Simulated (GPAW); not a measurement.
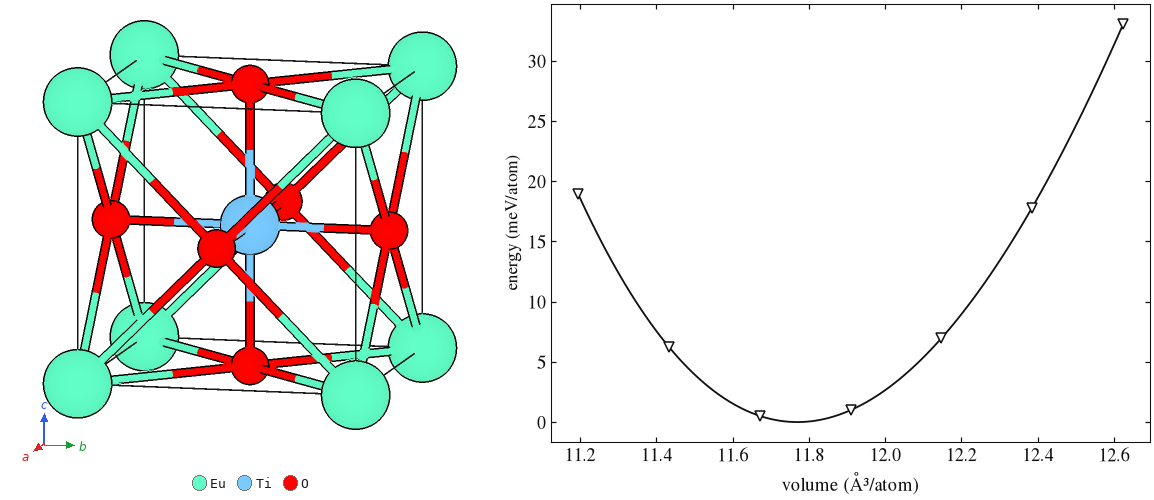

The plot gives the computed energy against volume for EuTiO₃, space group Pm-3m (No. 221). The conventional cell is drawn beside the plot.

The given structure:
```
CELL_PARAMETERS angstrom
3.90500 0.00000 0.00000
0.00000 3.90500 0.00000
0.00000 0.00000 3.90500
ATOMIC_POSITIONS crystal
Eu 0.00000 0.00000 0.00000
Ti 0.50000 0.50000 0.50000
O 0.50000 0.00000 0.50000
O 0.50000 0.50000 0.00000
O 0.00000 0.50000 0.50000
```

Computed with GPAW 26.7.0: PAW DFT in plane waves, on a grid or in atomic orbitals, collinear spins; energies at scaled volumes of the given cell, shape and fractions fixed, counted from the fit's minimum, third-order Birch-Murnaghan fit. Level: C09-vdW, collinear spin.

- k mesh: 5×5×5
- occupations: Fermi–Dirac
- smearing width: 0.05 eV
- potentials: GPAW PAW data sets (gpaw data 1.2.1)
- wave cutoff: 800 eV
- program settings: basis pw

This calculation gives: equilibrium volume 11.77 Å³/atom and bulk modulus 196 GPa.

Now the level changes from C09-vdW to LDA. How do these quantities change?

The equilibrium volume falls from 11.77 to 11.39 Å³/atom (−3.2 %) and the bulk modulus rises from 196 to 210 GPa (+7.1 %).

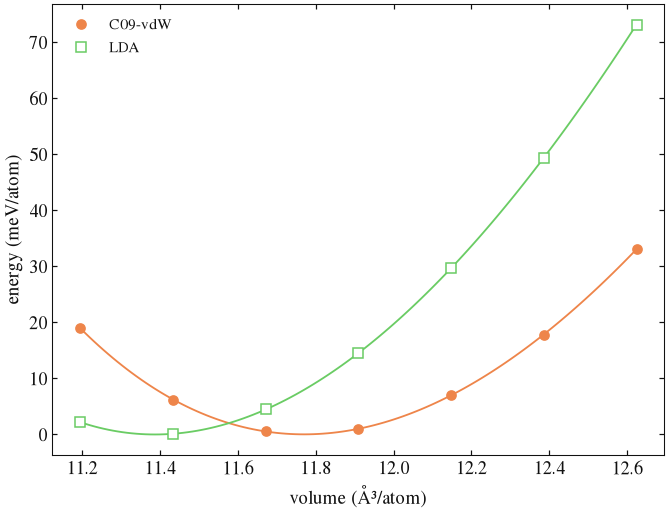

The two results together.

For both, limits of the calculation: compensation charges of f shells cut short.

V0 and the bulk modulus come from third-order Birch–Murnaghan fits.

Wall time of the runs with 5 atoms in the input: C09-vdW equation of state, 15 min; LDA equation of state, 16 min. They ran on one thread of Arm Neoverse V1. This isn't a like-for-like benchmark. The hosts were shared, so the times are rough.
